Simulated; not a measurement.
LaCd₁₅Te₁₆ (cell with a defect)

The calculation's input:

```
crystal:
  lattice:
    - [6.4910891337, -6.4910891337, 6.4910891337]
    - [-6.4910891337, 6.4910891337, 6.4910891337]
    - [-6.4910891337, -6.4910891337, -6.4910891337]
  atoms:
    - { symbol: La, position: [0.25, 0.25, 0.5], spin: 0.2 }
    - { symbol: Cd, position: [0.5, 0.25, 0.25] }
    - { symbol: Cd, position: [0.75, 0.25, 0.0] }
    - { symbol: Cd, position: [0.0, 0.5, 0.5] }
    - { symbol: Cd, position: [0.25, 0.5, 0.25] }
    - { symbol: Cd, position: [1.0, 0.25, 0.75] }
    - { symbol: Cd, position: [0.75, 0.75, 0.5] }
    - { symbol: Cd, position: [0.5, 0.5, 0.0] }
    - { symbol: Cd, position: [0.75, 0.5, 0.75] }
    - { symbol: Cd, position: [0.0, 0.75, 0.25] }
    - { symbol: Cd, position: [0.5, 0.0, 0.5] }
    - { symbol: Cd, position: [0.25, 0.75, 0.0] }
    - { symbol: Cd, position: [0.75, 0.0, 0.25] }
    - { symbol: Cd, position: [0.5, 0.75, 0.75] }
    - { symbol: Cd, position: [0.0, 0.0, 0.0] }
    - { symbol: Cd, position: [0.25, 0.0, 0.75] }
    - { symbol: Te, position: [0.25, 0.0, 0.5], spin: 0.2 }
    - { symbol: Te, position: [0.5, 0.0, 0.25] }
    - { symbol: Te, position: [0.75, 0.0, 0.0] }
    - { symbol: Te, position: [0.0, 0.25, 0.5], spin: 0.2 }
    - { symbol: Te, position: [0.25, 0.25, 0.25], spin: 0.2 }
    - { symbol: Te, position: [0.0, 0.0, 0.75] }
    - { symbol: Te, position: [0.75, 0.5, 0.5] }
    - { symbol: Te, position: [0.5, 0.25, 0.0] }
    - { symbol: Te, position: [0.75, 0.25, 0.75] }
    - { symbol: Te, position: [0.0, 0.5, 0.25] }
    - { symbol: Te, position: [0.5, 0.75, 0.5] }
    - { symbol: Te, position: [0.25, 0.5, 0.0] }
    - { symbol: Te, position: [0.75, 0.75, 0.25] }
    - { symbol: Te, position: [0.5, 0.5, 0.75], spin: 0.2 }
    - { symbol: Te, position: [0.0, 0.75, 0.0] }
    - { symbol: Te, position: [0.25, 0.75, 0.75] }
  host:
    lattice:
      - [0.0, 3.2455445669, 3.2455445669]
      - [3.2455445669, 0.0, 3.2455445669]
      - [3.2455445669, 3.2455445669, 0.0]
    atoms:
      - { symbol: Cd, position: [0.0, 0.0, 0.0] }
      - { symbol: Te, position: [0.25, 0.25, 0.25] }
basis:
  ecutwfc: 420
  xc_grid: 2
kpoints:
  mp_grid: { grid: [2, 2, 2], shift: [0.5, 0.5, 0.5] }
hamiltonian:
  xc: pbesol
scf:
  occupations: { method: gaussian, width: 0.02 }
  lower_state_search: "off"
output:
  forces: true
  stress: false
  eigenvalues: true
  populations: true
  charged_corrections:
    defect_position: [0.25, 0.25, 0.5]
    epsilon: [[11.9721, 0.0, 0.0], [0.0, 11.9721, 0.0], [0.0, 0.0, 11.9721]]
  write_density: true
  write_potential: true
  elf: true
  volumetric_format: npy
magnetization:
  spin_polarized: true
relax:
  adjacent_minimum: "off"
  f_tol: 0.03
  max_steps: 40
```

Launched as:

```sh
dft run input.yaml --threads 8 --pin off --max-ram 16384MiB --backend cpu --events-out ev --progress --plain --runs-dir out
```

The fields are those of the run's last geometry, not of the input's.

The program warned that a starting moment wasn't kept; spin-polarised, but the moments vanished.

The calculation used an electronic-structure code, DFT PBEsol, scalar-relativistic, plane waves, PAW.

The density is the valence pseudo-density of a PAW calculation; it isn't the true density close to the nuclei.

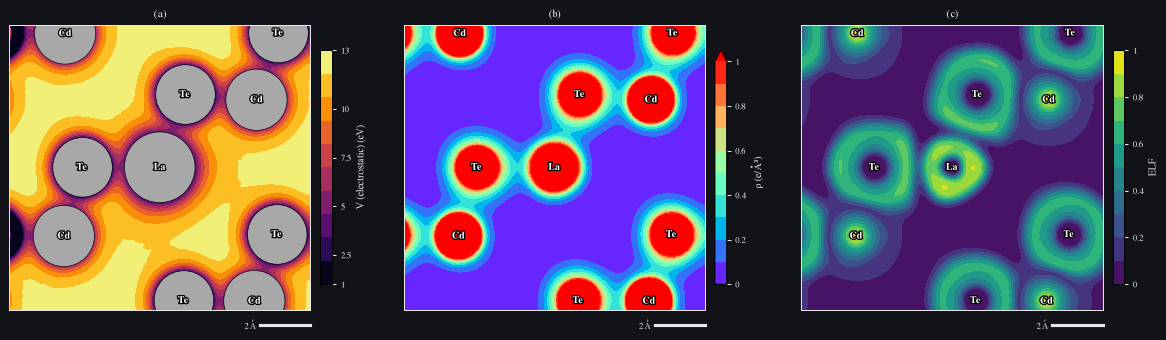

Figure 1. (a) electrostatic potential energy of an electron; (b) valence electron density; (c) ELF on the (11̄0) plane of the calculation cell. Grey discs cover the atomic cores in the potential map.

Q: What do the fields say about this system?

A:
- Atoms in the plane: La, Cd and Te.
- Cd–Te (2.79 Å): ρ at the midpoint is about 0.36 e/Å³; the ELF is about 0.50 at the midpoint.
- La–Te (3.06 Å): ρ at the midpoint is about 0.31 e/Å³; the ELF is about 0.45 at the midpoint and 0.30 at its lowest between the atoms.
- Between the atoms the lowest density in this plane is 0.006 e/Å³.
- The features right at La and Cd lie inside the PAW spheres, where the map follows smoothed inner orbitals and isn't to be read closely.
- Outside the cores the potential energy rises away from the atoms and is highest about 2.6 Å from the nearest atoms; its zero is arbitrary.

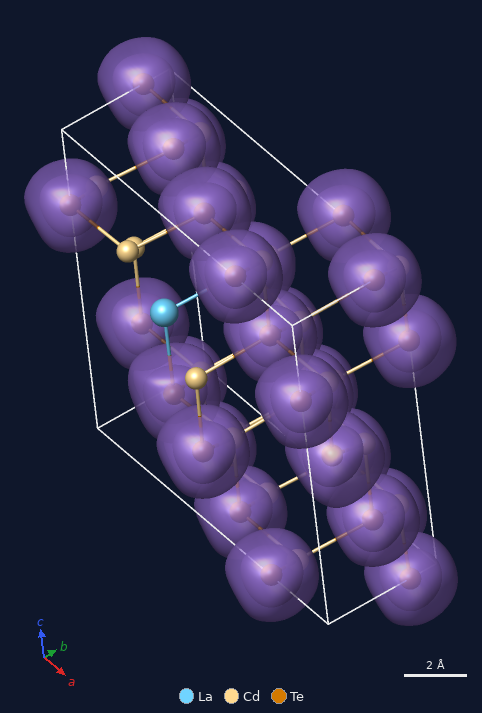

Figure 2. Isosurface of the ELF at 0.55 (purple), seen slightly off an axis. Only the valence region is drawn (cores and ρ < 0.01 e/Å³ removed). Sticks mark near contacts.

Q: What do the ELF domains correspond to?

A: The ELF exceeds this value in 16 regions wrapped around Te (the valence shell of each), counted in one cell of 32 atoms. Regions shared between cells count once.

Q: Metal or insulator at this level of theory?

A: It has no gap at the Fermi level in this calculation.

The PBEsol relaxation behind this (32 atoms in its input) needed 3.7 min of wall time on 8 threads of Arm Neoverse V2, with a peak memory of 6.6 GiB. The machine was shared, and the program was a development build.
